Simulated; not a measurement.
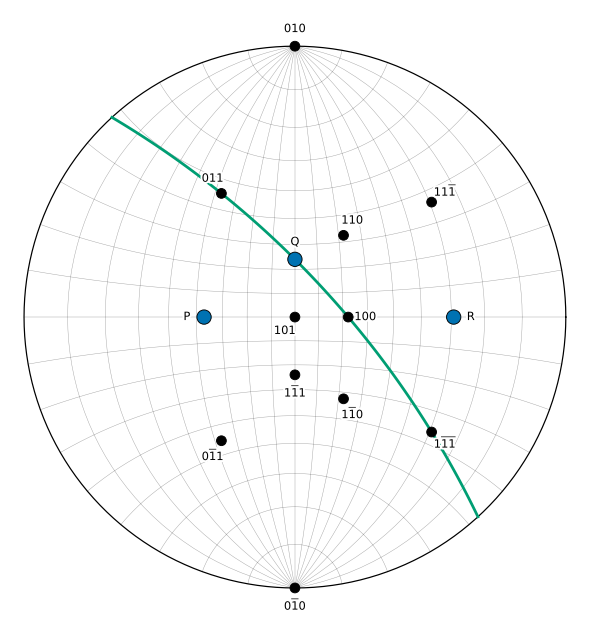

Crystal: CuF2, coordinates from a relaxation at fixed volume with the program, DFT PBE+U+D3(BJ), scalar-relativistic, plane waves, PAW. Stereographic projection of plane normals (upper hemisphere) centred on (1 0 1). The drawing is computed from the coordinates (standard cell, symmetry found to 0.002 Å).

a = 3.237 Å, b = 4.370 Å, c = 5.152 Å, α = 90.00°, β = 120.66°, γ = 90.00°.

Question: Index the poles marked P, Q, R.

Answer: P is (0 0 1), 37.1° from the centre; Q is (1 1 1), 24.1° from the centre; R is (1 0 −1), 60.7° from the centre.

Question: Which zone does the coloured great circle trace?

Answer: The zone [0 1 −1]: its poles satisfy k − l = 0.

Question: What is the angle between the normals of (0 −1 0) and (1 −1 0), and what are their d_hkl = 1/|g|?

Answer: 57.5°; d = 4.370 Å and 2.348 Å.

Timing: the PBE+U+D3(BJ) fixed-volume relaxation behind this (6 atoms in its input) took 3.1 min (wall time) on 2 threads of Arm Neoverse V1, with a peak memory of 0.86 GiB. The host was shared with other jobs. The program was a development build.
